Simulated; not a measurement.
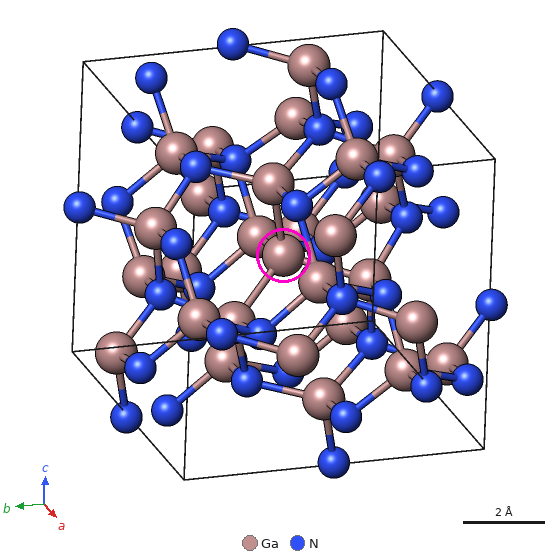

The image is a ball-and-stick drawing of a crystal, viewed from a general direction. The parallelepiped is the supercell. The host is GaN, in a cell of 48 sites, and the cell carries a charge of -1. A ring marks the defect's site.

Q: Identify the point defect.

A: Gallium on a nitrogen site (an antisite). It is bonded to four Ga in a tetrahedral arrangement at about 2.2 Å.

The calculation used an electronic-structure code, DFT PBE, scalar-relativistic, plane waves, PAW, with wavefunction cutoff 420 eV, k-points on a 3×3×3 grid, Gaussian smearing of 0.01 eV, collinear spins.

Q: Does the defect carry a magnetic moment?

A: Yes, a net moment of 1.0 μB per cell in this solution, though bands are partly filled on the k-mesh, so it needn't be a moment of the defect.

The atoms were relaxed in the host's cell with DFT PBE, scalar-relativistic, plane waves, PAW.

Cost: a run of the PBE relaxation behind this (48 atoms in its input) took 9.6 min of wall time on 4 threads of Arm Neoverse V1, with a peak memory of 3.7 GiB. The machine was shared, so the time is rough. The program was a development build.
